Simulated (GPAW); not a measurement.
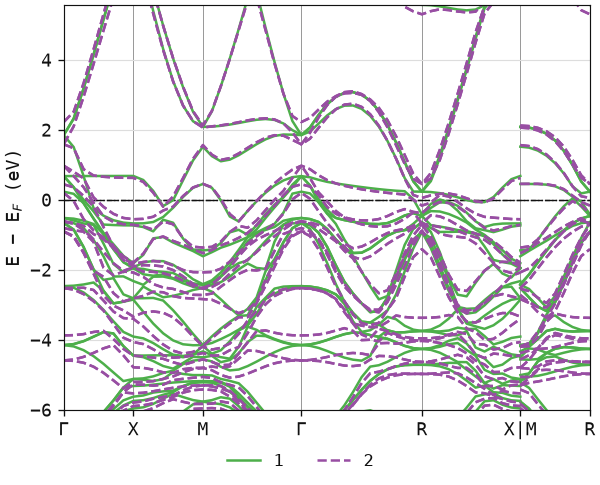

Band structures of Pt$_{3}$Ag, space group Pm-3m (No. 221), 4 atoms in the cell (cubic a = 3.900 Å), by two methods on the same cell. Each is counted from its own Fermi level.

Q: Which curve is which? The methods: PBEsol+SOC, PBEsol.

A: 1 is PBEsol; 2 is PBEsol+SOC. PBEsol gives a metal and PBEsol+SOC gives a metal. Spin-orbit coupling splits levels that are degenerate without it.

Settings. PBEsol: PAW data sets generated in the run's folder for this functional, no spin polarisation, no spin-orbit coupling, 7×7×7 k mesh, 600 eV cutoff, Fermi-Dirac smearing of 0.05 eV (GPAW 26.7.0). PBEsol+SOC: PAW data sets generated in the run's folder for this functional, spin-orbit coupling, no magnetisation, 7×7×7 k mesh, 600 eV cutoff, Fermi-Dirac smearing of 0.05 eV (GPAW 26.7.0).

The cell is at 8 GPa in PBEsol+SOC and 8 GPa in PBEsol. PBEsol+SOC: spin-orbit coupling was added after a scalar SCF, so levels and gaps hold it while energy, forces, pressure and moments don't. PBEsol+SOC: this program's spin-orbit splittings come out too wide for heavy elements.

Time and hardware: of two timed runs behind this (PBEsol band structure; inputs of 4 atoms), the shorter took 2.7 min of wall time and the longer 2.8 min, on one thread of Arm Neoverse V1. The hosts were shared with other jobs, which can slow a run.
